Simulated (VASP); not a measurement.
Run report: AlP, optical-spectrum calculation (part 2 of 3)

Continued. System: AlP (F-43m, 2 atoms in the cell). Method: Kohn-Sham DFT of a periodic cell, PBE, VASP PAW PBE potentials, recommended, no spin polarisation (VASP 6.6.1); cutoff 520 eV, 8×8×8 k-mesh, Gaussian smearing of 0.03 eV. The structure derives from an entry of the Crystallography Open Database.

Geometry of the input (Å; fractional positions):
```
0.0000  2.7357  2.7357
2.7357  0.0000  2.7357
2.7357  2.7357  0.0000
Al 0.0000  0.0000  0.0000
P  0.2500  0.2500  0.2500
```

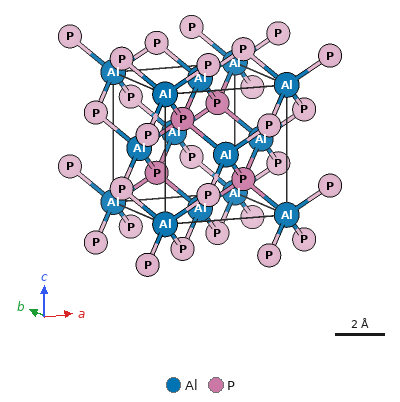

*The structure as given in the input (ball-and-stick view of the cell 4 times as large as that of the calculation, set on its symmetry axes, seen slightly off an axis; neighbours outside the cell are drawn fainter).*

### Parts of OUTCAR, continued
```
 -----------------------------------------------------------------------------------
    total drift:                               -0.000000     -0.000000     -0.000000

  FREE ENERGIE OF THE ION-ELECTRON SYSTEM (eV)
  ---------------------------------------------------
  free  energy   TOTEN  =       -10.3729309254 eV

  energy  without entropy=      -10.3729309254  energy(sigma->0) =      -10.37293093

 electrical conductivity sigma (Mega S m-1) (frequency dependency in vasprun.xml)
  --------------------------------------------------------------------------------------
       0.000       0.000      -0.000
       0.000       0.000       0.000
       0.000       0.000       0.000

  frequency dependent IMAGINARY DIELECTRIC FUNCTION (independent particle, no local field effects) density-density
     E(ev)      X         Y         Z        XY        YZ        ZX
  --------------------------------------------------------------------------------------------------------------
     0.00000     0.00000     0.00000     0.00000     0.00000     0.00000     0.00000
     0.56927     0.04168     0.04168     0.04168     0.00000    -0.00000     0.00000
     1.13855     0.09273     0.09273     0.09273     0.00000    -0.00000     0.00000
     1.70782     0.16933     0.16933     0.16933     0.00000    -0.00000     0.00000
     2.27710     0.31437     0.31437     0.31437     0.00000    -0.00000     0.00000
     2.84637     0.72641     0.72641     0.72641     0.00000    -0.00000     0.00000
     3.41564     4.16217     4.16217     4.16217     0.00000    -0.00000     0.00000
     3.98492    14.77431    14.77431    14.77431     0.00000     0.00000    -0.00000
     4.55419    28.52737    28.52737    28.52737     0.00000    -0.00000     0.00000
     5.12347     9.25667     9.25667     9.25667     0.00000     0.00000     0.00000
     5.69274    17.28399    17.28399    17.28399     0.00000    -0.00000     0.00000
     6.26201     9.47195     9.47195     9.47195     0.00000     0.00000    -0.00000
     6.83129     5.41606     5.41606     5.41606     0.00000     0.00000     0.00000
     7.40056     3.66637     3.66637     3.66637     0.00000    -0.00000    -0.00000
     7.96984     2.52333     2.52333     2.52333    -0.00000    -0.00000     0.00000
     8.53911     3.61882     3.61882     3.61882     0.00000    -0.00000     0.00000
     9.10838     1.63529     1.63529     1.63529    -0.00000    -0.00000     0.00000
     9.67766     1.79369     1.79369     1.79369     0.00000     0.00000    -0.00000
    10.24693     1.26032     1.26032     1.26032     0.00000    -0.00000    -0.00000
    10.81621     0.75705     0.75705     0.75705     0.00000    -0.00000    -0.00000
    11.38548     0.75352     0.75352     0.75352     0.00000    -0.00000     0.00000
    11.95475     0.50499     0.50499     0.50499     0.00000    -0.00000     0.00000
    12.52403     0.51515     0.51515     0.51515     0.00000    -0.00000     0.00000
    13.09330     0.29670     0.29670     0.29670     0.00000    -0.00000     0.00000
    13.66258     0.33257     0.33257     0.33257     0.00000    -0.00000     0.00000
    14.23185     0.43341     0.43341     0.43341     0.00000    -0.00000    -0.00000
    14.80112     0.25831     0.25831     0.25831     0.00000    -0.00000    -0.00000
    15.37040     0.22734     0.22734     0.22734     0.00000    -0.00000     0.00000
    15.93967     0.22842     0.22842     0.22842     0.00000    -0.00000     0.00000
    16.50894     0.20507     0.20507     0.20507     0.00000    -0.00000     0.00000
    17.07822     0.14905     0.14905     0.14905     0.00000    -0.00000     0.00000
    17.64749     0.12338     0.12338     0.12338     0.00000    -0.00000     0.00000
    18.21677     0.14581     0.14581     0.14581     0.00000    -0.00000     0.00000
    18.78604     0.09282     0.09282     0.09282     0.00000    -0.00000     0.00000
    19.35531     0.06005     0.06005     0.06005     0.00000    -0.00000     0.00000
    19.92459     0.06303     0.06303     0.06303     0.00000    -0.00000     0.00000
    20.49386     0.06210     0.06210     0.06210     0.00000    -0.00000     0.00000
    21.06314     0.07239     0.07239     0.07239     0.00000    -0.00000     0.00000
    21.63241     0.06194     0.06194     0.06194     0.00000    -0.00000     0.00000
    22.20168     0.06266     0.06266     0.06266     0.00000    -0.00000     0.00000
    22.77096     0.04870     0.04870     0.04870     0.00000    -0.00000     0.00000
    23.34023     0.04616     0.04616     0.04616     0.00000    -0.00000     0.00000
    23.90951     0.03707     0.03707     0.03707     0.00000    -0.00000     0.00000
    24.47878     0.04229     0.04229     0.04229     0.00000    -0.00000     0.00000
    25.04805     0.04294     0.04294     0.04294     0.00000    -0.00000     0.00000
    25.61733     0.02398     0.02398     0.02398     0.00000    -0.00000     0.00000
    26.18660     0.02793     0.02793     0.02793     0.00000    -0.00000     0.00000
    26.75588     0.02036     0.02036     0.02036     0.00000    -0.00000     0.00000
    27.32515     0.02079     0.02079     0.02079     0.00000    -0.00000     0.00000
    27.89442     0.02897     0.02897     0.02897     0.00000    -0.00000     0.00000
    28.46370     0.02181     0.02181     0.02181     0.00000    -0.00000     0.00000
    29.03297     0.02304     0.02304     0.02304     0.00000    -0.00000     0.00000
    29.60225     0.02205     0.02205     0.02205     0.00000    -0.00000     0.00000
    30.17152     0.01635     0.01635     0.01635     0.00000    -0.00000     0.00000
    30.74079     0.01293     0.01293     0.01293     0.00000    -0.00000     0.00000
    31.31007     0.01452     0.01452     0.01452     0.00000    -0.00000     0.00000
    31.87934     0.01570     0.01570     0.01570     0.00000    -0.00000     0.00000
    32.44862     0.01510     0.01510     0.01510     0.00000    -0.00000     0.00000
    33.01789     0.01469     0.01469     0.01469     0.00000    -0.00000     0.00000
    33.58716     0.01296     0.01296     0.01296     0.00000    -0.00000     0.00000
    34.15644     0.00872     0.00872     0.00872     0.00000    -0.00000     0.00000
    34.72571     0.00866     0.00866     0.00866     0.00000    -0.00000     0.00000
    35.29499     0.01028     0.01028     0.01028     0.00000    -0.00000     0.00000
    35.86426     0.00490     0.00490     0.00490     0.00000    -0.00000     0.00000
    36.43353     0.00828     0.00828     0.00828     0.00000    -0.00000     0.00000
    37.00281     0.00574     0.00574     0.00574     0.00000    -0.00000     0.00000
    37.57208     0.00657     0.00657     0.00657     0.00000    -0.00000     0.00000
    38.14136     0.01193     0.01193     0.01193     0.00000    -0.00000     0.00000
    38.71063     0.01217     0.01217     0.01217     0.00000    -0.00000     0.00000
    39.27990     0.00712     0.00712     0.00712     0.00000    -0.00000     0.00000
    39.84918     0.00565     0.00565     0.00565     0.00000    -0.00000     0.00000
    40.41845     0.00619     0.00619     0.00619     0.00000    -0.00000     0.00000
    40.98773     0.00426     0.00426     0.00426     0.00000    -0.00000     0.00000
    41.55700     0.00531     0.00531     0.00531     0.00000    -0.00000     0.00000
    42.12627     0.00614     0.00614     0.00614     0.00000    -0.00000     0.00000
    42.69555     0.00154     0.00154     0.00154     0.00000    -0.00000     0.00000
    43.26482     0.00143     0.00143     0.00143     0.00000    -0.00000     0.00000
    43.83409     0.00120     0.00120     0.00120     0.00000    -0.00000     0.00000
    44.40337     0.00073     0.00073     0.00073     0.00000    -0.00000     0.00000
    44.97264     0.00075     0.00075     0.00075     0.00000    -0.00000     0.00000
    45.54192     0.00067     0.00067     0.00067     0.00000    -0.00000     0.00000
    46.11119     0.00058     0.00058     0.00058     0.00000    -0.00000     0.00000
    46.68046     0.00060     0.00060     0.00060     0.00000    -0.00000     0.00000
    47.24974     0.00053     0.00053     0.00053     0.00000    -0.00000     0.00000
    47.81901     0.00050     0.00050     0.00050     0.00000    -0.00000     0.00000
    48.38829     0.00048     0.00048     0.00048     0.00000    -0.00000     0.00000
    48.95756     0.00046     0.00046     0.00046     0.00000    -0.00000     0.00000
    49.52683     0.00044     0.00044     0.00044     0.00000    -0.00000     0.00000
    50.09611     0.00043     0.00043     0.00043     0.00000    -0.00000     0.00000
    50.66538     0.00041     0.00041     0.00041     0.00000    -0.00000     0.00000
    51.23466     0.00039     0.00039     0.00039     0.00000    -0.00000     0.00000
    51.80393     0.00038     0.00038     0.00038     0.00000    -0.00000     0.00000
    52.37320     0.00037     0.00037     0.00037     0.00000    -0.00000     0.00000
    52.94248     0.00035     0.00035     0.00035     0.00000    -0.00000     0.00000
    53.51175     0.00034     0.00034     0.00034     0.00000    -0.00000     0.00000
    54.08103     0.00033     0.00033     0.00033     0.00000    -0.00000     0.00000
    54.65030     0.00032     0.00032     0.00032     0.00000    -0.00000     0.00000
    55.21957     0.00031     0.00031     0.00031     0.00000    -0.00000     0.00000
    55.78885     0.00030     0.00030     0.00030     0.00000    -0.00000     0.00000
    56.35812     0.00029     0.00029     0.00029     0.00000    -0.00000     0.00000

  frequency dependent      REAL DIELECTRIC FUNCTION (independent particle, no local field effects) density-density
     E(ev)        X           Y           Z          XY          YZ          ZX
  --------------------------------------------------------------------------------------------------------------
     0.00000     8.95541     8.95541     8.95541     0.00000    -0.00000     0.00000
     0.56927     9.07179     9.07179     9.07179     0.00000    -0.00000     0.00000
     1.13855     9.44618     9.44618     9.44618     0.00000    -0.00000     0.00000
     1.70782    10.17152    10.17152    10.17152    -0.00000    -0.00000     0.00000
     2.27710    11.48916    11.48916    11.48916    -0.00000     0.00000     0.00000
     2.84637    14.15933    14.15933    14.15933    -0.00000     0.00000     0.00000
     3.41564    21.12775    21.12775    21.12775    -0.00000     0.00000     0.00000
     3.98492    19.31250    19.31250    19.31250    -0.00000    -0.00000     0.00000
     4.55419    -9.14658    -9.14658    -9.14658     0.00000     0.00000    -0.00000
     5.12347     1.87234     1.87234     1.87234     0.00000     0.00000    -0.00000
     5.69274    -5.18408    -5.18408    -5.18408     0.00000    -0.00000    -0.00000
     6.26201    -6.65129    -6.65129    -6.65129    -0.00000     0.00000     0.00000
     6.83129    -6.54507    -6.54507    -6.54507     0.00000     0.00000     0.00000
     7.40056    -5.18811    -5.18811    -5.18811    -0.00000    -0.00000    -0.00000
     7.96984    -2.97987    -2.97987    -2.97987    -0.00000     0.00000    -0.00000
     8.53911    -3.22811    -3.22811    -3.22811     0.00000    -0.00000    -0.00000
     9.10838    -2.78083    -2.78083    -2.78083     0.00000    -0.00000    -0.00000
     9.67766    -2.85814    -2.85814    -2.85814     0.00000     0.00000    -0.00000
    10.24693    -2.09634    -2.09634    -2.09634     0.00000     0.00000    -0.00000
    10.81621    -1.96741    -1.96741    -1.96741     0.00000     0.00000     0.00000
    11.38548    -1.23742    -1.23742    -1.23742     0.00000     0.00000     0.00000
    11.95475    -1.28025    -1.28025    -1.28025     0.00000     0.00000    -0.00000
    12.52403    -0.74888    -0.74888    -0.74888     0.00000    -0.00000    -0.00000
    13.09330    -0.64364    -0.64364    -0.64364     0.00000     0.00000    -0.00000
    13.66258    -0.37379    -0.37379    -0.37379     0.00000     0.00000    -0.00000
    14.23185    -0.48025    -0.48025    -0.48025     0.00000    -0.00000    -0.00000
    14.80112    -0.29598    -0.29598    -0.29598     0.00000    -0.00000    -0.00000
    15.37040    -0.27762    -0.27762    -0.27762     0.00000    -0.00000    -0.00000
    15.93967    -0.15167    -0.15167    -0.15167     0.00000     0.00000     0.00000
    16.50894    -0.02826    -0.02826    -0.02826     0.00000    -0.00000    -0.00000
    17.07822     0.01916     0.01916     0.01916     0.00000    -0.00000     0.00000
    17.64749     0.12497     0.12497     0.12497     0.00000    -0.00000     0.00000
    18.21677     0.14653     0.14653     0.14653     0.00000     0.00000    -0.00000
    18.78604     0.17809     0.17809     0.17809     0.00000     0.00000    -0.00000
    19.35531     0.24309     0.24309     0.24309     0.00000     0.00000     0.00000
    19.92459     0.32223     0.32223     0.32223     0.00000     0.00000    -0.00000
    20.49386     0.36616     0.36616     0.36616     0.00000     0.00000    -0.00000
    21.06314     0.39182     0.39182     0.39182     0.00000     0.00000     0.00000
    21.63241     0.43031     0.43031     0.43031     0.00000     0.00000    -0.00000
    22.20168     0.43585     0.43585     0.43585     0.00000    -0.00000    -0.00000
    22.77096     0.47431     0.47431     0.47431     0.00000     0.00000    -0.00000
    23.34023     0.50237     0.50237     0.50237     0.00000     0.00000     0.00000
    23.90951     0.53793     0.53793     0.53793     0.00000    -0.00000    -0.00000
    24.47878     0.54988     0.54988     0.54988     0.00000     0.00000    -0.00000
    25.04805     0.57253     0.57253     0.57253     0.00000     0.00000    -0.00000
    25.61733     0.58518     0.58518     0.58518     0.00000     0.00000    -0.00000
    26.18660     0.61582     0.61582     0.61582     0.00000    -0.00000    -0.00000
    26.75588     0.62763     0.62763     0.62763     0.00000     0.00000    -0.00000
    27.32515     0.65075     0.65075     0.65075     0.00000     0.00000    -0.00000
    27.89442     0.66256     0.66256     0.66256     0.00000     0.00000    -0.00000
    28.46370     0.67972     0.67972     0.67972     0.00000     0.00000    -0.00000
    29.03297     0.68618     0.68618     0.68618     0.00000     0.00000    -0.00000
    29.60225     0.70238     0.70238     0.70238     0.00000     0.00000    -0.00000
    30.17152     0.70795     0.70795     0.70795     0.00000    -0.00000    -0.00000
    30.74079     0.72107     0.72107     0.72107     0.00000    -0.00000    -0.00000
    31.31007     0.73745     0.73745     0.73745     0.00000     0.00000    -0.00000
    31.87934     0.74369     0.74369     0.74369     0.00000     0.00000    -0.00000
    32.44862     0.75303     0.75303     0.75303     0.00000    -0.00000    -0.00000
    33.01789     0.76023     0.76023     0.76023     0.00000    -0.00000    -0.00000
    33.58716     0.76504     0.76504     0.76504     0.00000     0.00000    -0.00000
    34.15644     0.77958     0.77958     0.77958     0.00000     0.00000    -0.00000
    34.72571     0.78412     0.78412     0.78412     0.00000     0.00000    -0.00000
    35.29499     0.78863     0.78863     0.78863     0.00000    -0.00000    -0.00000
    35.86426     0.79700     0.79700     0.79700     0.00000     0.00000    -0.00000
    36.43353     0.80417     0.80417     0.80417     0.00000     0.00000    -0.00000
    37.00281     0.81239     0.81239     0.81239     0.00000    -0.00000    -0.00000
    37.57208     0.81787     0.81787     0.81787     0.00000    -0.00000    -0.00000
    38.14136     0.82521     0.82521     0.82521     0.00000    -0.00000    -0.00000
    38.71063     0.82422     0.82422     0.82422     0.00000     0.00000    -0.00000
    39.27990     0.83065     0.83065     0.83065     0.00000     0.00000    -0.00000
    39.84918     0.83493     0.83493     0.83493     0.00000     0.00000    -0.00000
    40.41845     0.83964     0.83964     0.83964     0.00000     0.00000    -0.00000
    40.98773     0.84426     0.84426     0.84426     0.00000    -0.00000    -0.00000
    41.55700     0.84899     0.84899     0.84899     0.00000    -0.00000    -0.00000
    42.12627     0.85161     0.85161     0.85161     0.00000     0.00000    -0.00000
    42.69555     0.85646     0.85646     0.85646     0.00000     0.00000    -0.00000
    43.26482     0.86083     0.86083     0.86083     0.00000    -0.00000    -0.00000
    43.83409     0.86464     0.86464     0.86464     0.00000     0.00000    -0.00000
    44.40337     0.86876     0.86876     0.86876     0.00000     0.00000    -0.00000
    44.97264     0.87262     0.87262     0.87262     0.00000     0.00000    -0.00000
    45.54192     0.87608     0.87608     0.87608     0.00000     0.00000    -0.00000
    46.11119     0.87945     0.87945     0.87945     0.00000     0.00000    -0.00000
    46.68046     0.88266     0.88266     0.88266     0.00000     0.00000    -0.00000
    47.24974     0.88569     0.88569     0.88569     0.00000     0.00000    -0.00000
    47.81901     0.88860     0.88860     0.88860     0.00000     0.00000    -0.00000
    48.38829     0.89139     0.89139     0.89139     0.00000     0.00000    -0.00000
    48.95756     0.89406     0.89406     0.89406     0.00000     0.00000    -0.00000
    49.52683     0.89663     0.89663     0.89663     0.00000     0.00000    -0.00000
    50.09611     0.89910     0.89910     0.89910     0.00000     0.00000    -0.00000
    50.66538     0.90147     0.90147     0.90147     0.00000     0.00000    -0.00000
    51.23466     0.90376     0.90376     0.90376     0.00000     0.00000    -0.00000
    51.80393     0.90596     0.90596     0.90596     0.00000     0.00000    -0.00000
    52.37320     0.90809     0.90809     0.90809     0.00000     0.00000    -0.00000
    52.94248     0.91014     0.91014     0.91014     0.00000     0.00000    -0.00000
    53.51175     0.91213     0.91213     0.91213     0.00000     0.00000    -0.00000
    54.08103     0.91404     0.91404     0.91404     0.00000     0.00000    -0.00000
    54.65030     0.91589     0.91589     0.91589     0.00000     0.00000    -0.00000
    55.21957     0.91768     0.91768     0.91768     0.00000     0.00000    -0.00000
    55.78885     0.91941     0.91941     0.91941     0.00000     0.00000    -0.00000
    56.35812     0.92109     0.92109     0.92109     0.00000     0.00000    -0.00000
```

Timing: the VASP run behind this (2 atoms in its input) took 20 s of wall time on one MPI rank of Intel Xeon Platinum 8488C (Sapphire Rapids). Launch command: `mpirun -np 1 vasp_std > vasp.out`. The host was shared with other jobs.
